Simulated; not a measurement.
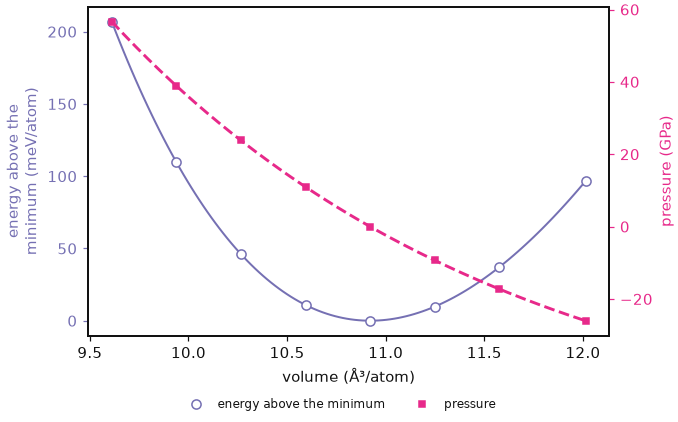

The figure shows the energy above the minimum and pressure against volume for TaN, space group P-6m2 (No. 187).

Cell as given: a = 2.950 Å, b = 2.950 Å, c = 2.898 Å, α = 90.00°, β = 90.00°, γ = 120.00°; 2 atoms.

Computed with an electronic-structure code: third-order Birch-Murnaghan fit to density functional energies at scaled volumes of the given relaxed cell, shape and atoms relaxed at each volume (as far as symmetry leaves them free); energies count from the fitted minimum; plane waves with PAW datasets, Γ-centred k mesh. Level: PBE, no spin polarisation.

```csv
setting,value
wave cutoff,420 eV
k mesh,24×24×20
occupations,Gaussian
smearing width,0.1 eV
```

How stiff is the solid, and where is its volume at rest?

Answer. A third-order Birch–Murnaghan fit gives V0 = 10.92 Å³/atom, B0 = 336 GPa and B′ = 4.3.

How does the pressure vary with volume?

Answer. It falls from 56.67 GPa at volume 9.611 Å³/atom to −26.02 GPa at 12.013 Å³/atom, and changes sign near 10.92 Å³/atom.

The computed values:

| volume (Å³/atom) | energy above the minimum (meV/atom) | pressure (GPa) |
| --- | --- | --- |
| 9.611 | 207.0 | 56.67 |
| 9.938 | 109.8 | 38.92 |
| 10.266 | 46.1 | 23.81 |
| 10.594 | 10.9 | 10.95 |
| 10.921 | 0.0 | 0.00 |
| 11.249 | 9.8 | −9.33 |
| 11.576 | 37.2 | −17.26 |
| 12.013 | 96.6 | −26.02 |

Wall times with 2 atoms in the input, where recorded: PBE fixed-volume relaxation (7 runs), 83 to 97 s each; PBE cell relaxation, 95 s. They ran on one thread of Arm Neoverse V1. Launch command: `dft run input.yaml --threads 1 --pin off --max-ram 2560MiB --backend cpu --events-out ev --progress --plain --runs-dir out`. The times give a sense of scale, and aren't a controlled comparison. The hosts were shared, and the program was a development build.
